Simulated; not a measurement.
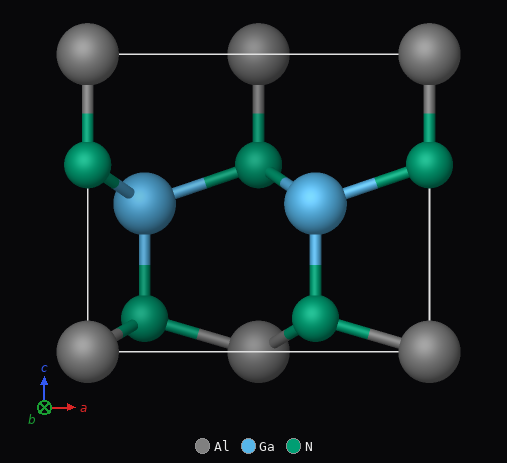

We look at a ball-and-stick model of the crystal along the b axis. One conventional unit cell is framed, with atoms on its boundary repeated.

Size of the cell: a = 5.856 Å, b = 3.145 Å, c = 5.097 Å, α = 90.00°, β = 90.00°, γ = 90.00°.

Bonds shown: Al–N up to 2.41 Å, Ga–N up to 2.48 Å (cut-off distances).

The composition is AlGaN2.

Give the crystal system and centring.

Base-centred monoclinic.

What is the coordination of Ga?

Four N in a tetrahedral arrangement at about 2.0 to 2.1 Å.

Describe the bonded network.

The bonds build a three-dimensional framework.

The structure comes from a structure listed in the Materials Project. The cell was then strained or its atoms displaced on purpose. A calculation with the program used it as input.

At this level of theory the run's own cell isn't at rest (stretched, at -12 GPa), so its distances can differ from those at equilibrium, the more so the softer the solid.

The r2SCAN single point behind this (4 atoms in its input) took 76 s (wall time) on one thread of Intel Xeon at 2.5 GHz (Skylake/Cascade Lake), with a peak memory of 0.66 GiB. The host was shared, so the time is rough. The program was a development build.
